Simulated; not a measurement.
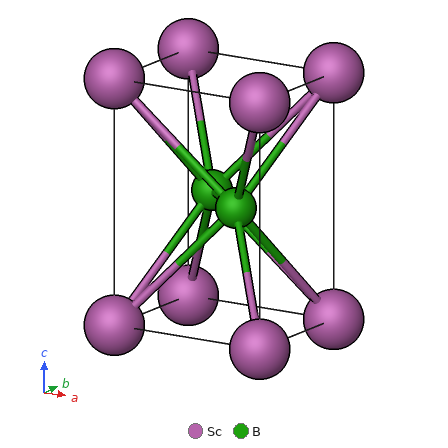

System: ScB₂, space group P6/mmm (No. 191). The picture shows the conventional cell.

Structure:
```cif
data_structure
_symmetry_space_group_name_H-M 'P 1'
_symmetry_Int_Tables_number 1
_cell_length_a 3.1251
_cell_length_b 3.1251
_cell_length_c 3.4882
_cell_angle_alpha 90.000
_cell_angle_beta 90.000
_cell_angle_gamma 120.000
_cell_volume 29.50
loop_
_atom_site_label
_atom_site_type_symbol
_atom_site_fract_x
_atom_site_fract_y
_atom_site_fract_z
_atom_site_occupancy
Sc1 Sc 0.00000 0.00000 0.00000 1
B1 B 0.33333 0.66667 0.50000 1
B2 B 0.66667 0.33333 0.50000 1
```

Calculation: harmonic phonon frequencies at the zone centre with atoms at rest in the given cell, without the long-range term of polar modes, the three translations left out, imaginary frequencies are negative; plane waves with PAW datasets, Γ-centred k mesh. Level: PBEsol, no spin polarisation.

wave cutoff 420 eV; k mesh 18×18×12; occupations Fermi–Dirac; smearing width 0.15 eV; pressure 0 GPa; phonon method linear response.

Predict the zone-centre optical phonon frequencies (the three acoustic modes are left out).

No frequency is imaginary, so the structure is stable to these displacements (zone-boundary modes weren't tested here). The highest mode lies at 778.0 cm⁻¹. The optical modes lie at 424.7 (×2), 435.4, 615.2, 778.0 (×2) cm⁻¹.

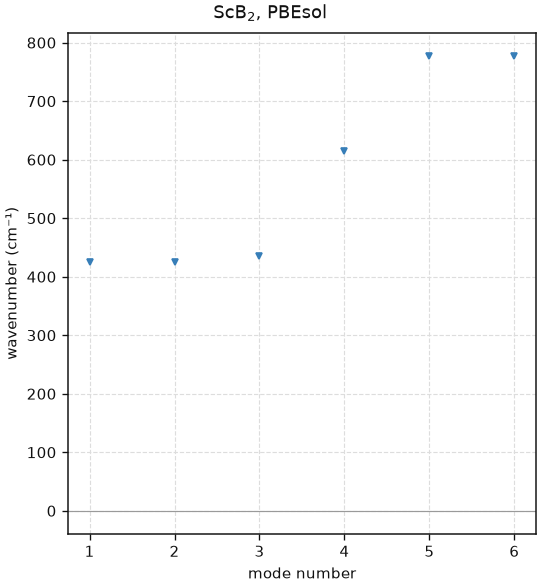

Keep in mind: metal sensitive to the k mesh.

Run time: a run of the PBEsol phonon calculation behind this needed 71 s (wall time) on one thread of Arm Neoverse V2, with a peak memory of 1.1 GiB. The command was `dft run input.yaml --threads 1 --pin off --max-ram 3072MiB --backend cpu --events-out ev --progress --plain --runs-dir out`. The host was shared, and the program was a development build.
